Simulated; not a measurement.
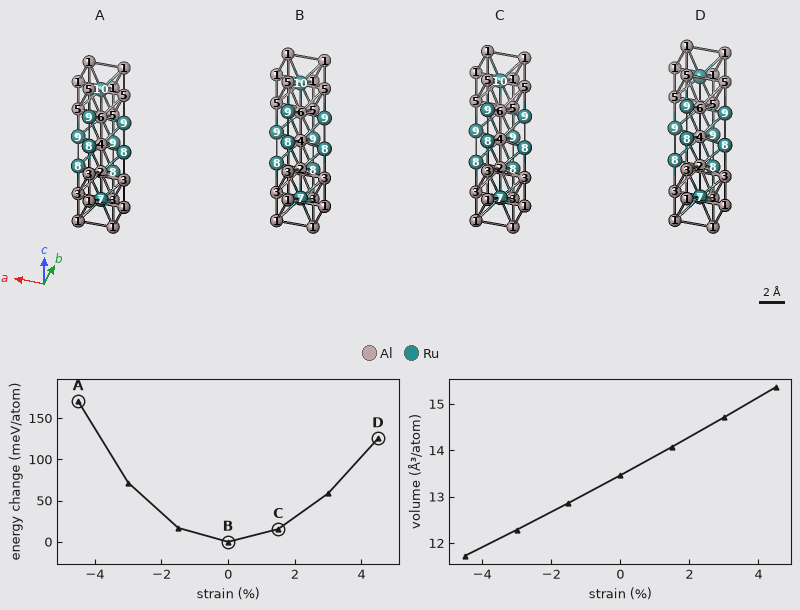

Members of a series of calculations on a crystal of Al3Ru2 (set up in I4/mmm), marked on the first curve. Style: ball-and-stick. Shown: the cell of the calculation, from a free direction.

These are results of DFT PBEsol, scalar-relativistic, plane waves, PAW, not measurements. (plane-wave cutoff 420 eV; k-point mesh 12 × 12 × 4; occupations gaussian; smearing width 0.1 eV; no spin polarisation)

### Describe the series.

Equal strain along all axes, cell held, atoms relaxed. A (strain −4.5 %): energy change 171 meV/atom, volume 11.72 Å³ per atom. B (strain 0.0 %): energy change 0.0 meV/atom, volume 13.46 Å³ per atom. C (strain 1.5 %): energy change 15.5 meV/atom, volume 14.08 Å³ per atom. D (strain 4.5 %): energy change 125 meV/atom, volume 15.36 Å³ per atom. The rest compares A with D. The drawn cell changes as follows: a = b 2.935 → 3.212 Å (+9.4 %), c 13.610 → 14.893 Å (+9.4 %); the volume changes by +31.0 %. Among the bonded contacts that change: Al–Al 2.539 → 2.883 Å, Al–Ru 2.701 → 3.042 Å, Al–Al 2.935 → 3.212 Å.

Wall times with 10 atoms in the input, where recorded: PBEsol single point, 13 s; PBEsol relaxation (6 runs), 41 to 49 s each. They ran on one thread of Intel Xeon 6975P-C (Granite Rapids). Each time covers all that its run computed. The hosts were shared, and the program was a development build.
